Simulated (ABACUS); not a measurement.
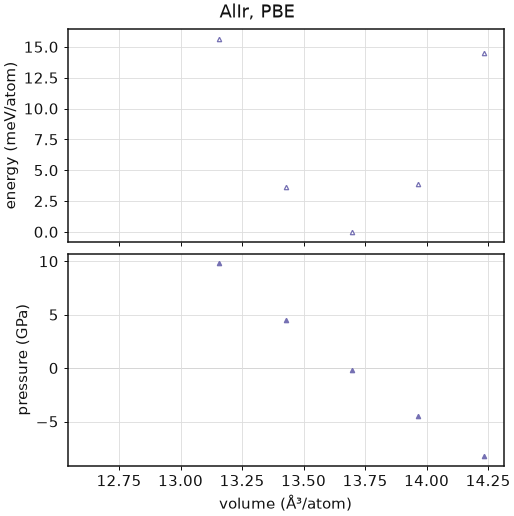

The figure shows the energy and pressure against volume for AlIr, space group Pm-3m (No. 221).

Structure:
```xyz
2
Lattice="2.9946 0.0000 0.0000 0.0000 2.9946 0.0000 0.0000 0.0000 2.9946" Properties=species:S:1:pos:R:3 pbc="T T T"
Ir    1.4973    1.4973    1.4973
Al    0.0000    0.0000    0.0000
```

How it was computed, with ABACUS 3.10.1: DFT in plane waves or numerical atomic orbitals with pseudopotentials, no spin polarisation; energies at scaled volumes of the given cell, shape and fractions fixed, counted from the fit's minimum, third-order Birch-Murnaghan fit. Level: PBE.

```tsv
setting	value
k mesh	9×9×9
occupations	Fermi–Dirac
smearing width	0.05 eV
potentials	PseudoDojo NC SR 0.4.1 PBE standard
wave cutoff	925.2 eV
density cutoff	3701 eV
program settings	basis pw
```

The points at volume 12.62 Å³/atom and 12.89 Å³/atom are left out of the plot. What values does the calculation give there?

| volume (Å³/atom) | energy (meV/atom) | pressure (GPa) |
| --- | --- | --- |
| 12.62 | 68.94 | 22.34 |
| 12.89 | 37.06 | 15.74 |

Timing: 8 timed runs behind this (PBE equation of state; inputs of 2 atoms) needed 2.1 to 19 s of wall time each (median 3 s), on 4 MPI ranks of Intel Xeon Platinum 8488C (Sapphire Rapids). Launch command: `OMP_NUM_THREADS=1 mpirun -np 4 abacus > log`. The hosts were shared with other jobs.
